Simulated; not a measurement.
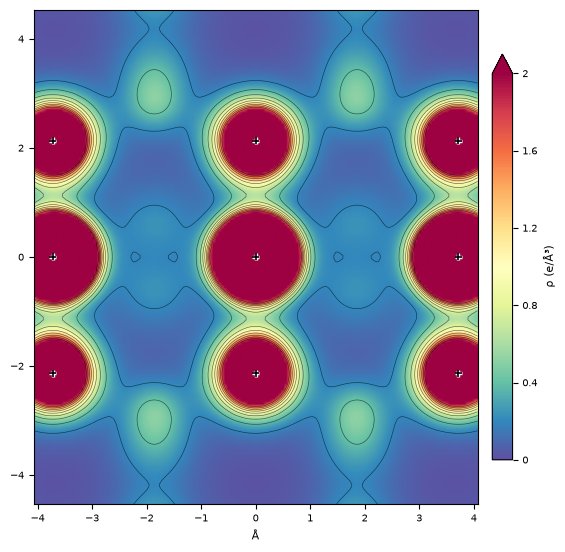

The valence charge density (pseudo) on a plane through atoms (crosses mark nuclei in the plane).

Method: DFT, PBE, plane waves, PAW.

Candidates:
A. HfO$_{2}$, a = 3.72 Å, b = 3.72 Å, c = 8.37 Å, α = 90.00°, β = 90.00°, γ = 120.00°. Space group R-3m; started from the fluorite prototype, which need not be the ambient phase; changed on purpose from its base cell (epitaxial 111 strain +4.0%).
B. La$_{2}$O$_{3}$, a = 3.86 Å, b = 3.86 Å, c = 6.28 Å, α = 90.00°, β = 90.00°, γ = 120.00°. Space group P-3m1; a cell that goes back to a database of computed crystals (as listed there, or changed since), not necessarily the ambient phase; started from the database structure prototype, which need not be the ambient phase; changed on purpose from its base cell (epitaxial xy strain -2.0%); computed pressure about 5 GPa in this cell.

### Which candidate gave the map?

Candidate A: HfO$_{2}$ on the (100) plane of the conventional cell, which holds Hf and O. Hf–O (2.13 Å): the density is about 0.69 e/Å³ at the midpoint.

Run times: of two timed runs behind this (PBE single point; inputs of 3 to 5 atoms), the shorter took 1.5 s of wall time and the longer 4 s, on 2 threads of AMD EPYC 7R13 (Zen 3). The hosts were shared, so the times are rough. The program was a development build.
